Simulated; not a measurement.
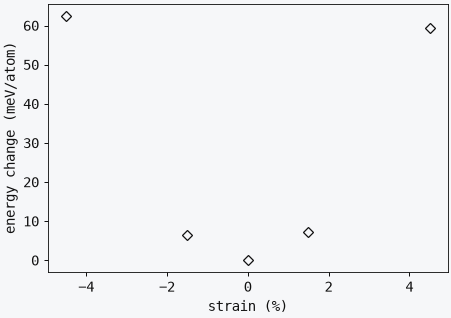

The figure shows the energy change against strain for Al₃Ru₂, space group I4/mmm (No. 139).

Cell as given: a = 3.073 Å, b = 3.073 Å, c = 14.252 Å, α = 90.00°, β = 90.00°, γ = 90.00°; 10 atoms.

Computed with an electronic-structure code: energy, stress and cell of a relaxed crystal along a series of strains, atoms and what the cell freedom names relaxed within the symmetry; plane waves with PAW datasets, Γ-centred k mesh; energies extrapolated to zero smearing. Level: PBEsol, no spin polarisation.

wave cutoff 420 eV; k mesh 12×12×4; occupations Gaussian; smearing width 0.1 eV; strain kind biaxial in the ab plane; cell freedom length and tilt of c free.

The points at strain −3.0 % and 3.0 % are left out of the plot. What values does the calculation give there?

```tsv
strain (%)	energy change (meV/atom)
-3.0	27.35
3.0	27.47
```

Keep in mind: given cell holds a small stress on this mesh.

Cost: 7 timed runs behind this (inputs of 10 atoms) needed 13 s to 3.4 min of wall time each (median 3 min), on one thread of Intel Xeon 6975P-C (Granite Rapids) or Intel Xeon Platinum 8488C (Sapphire Rapids). The hosts were shared, and the program was a development build.
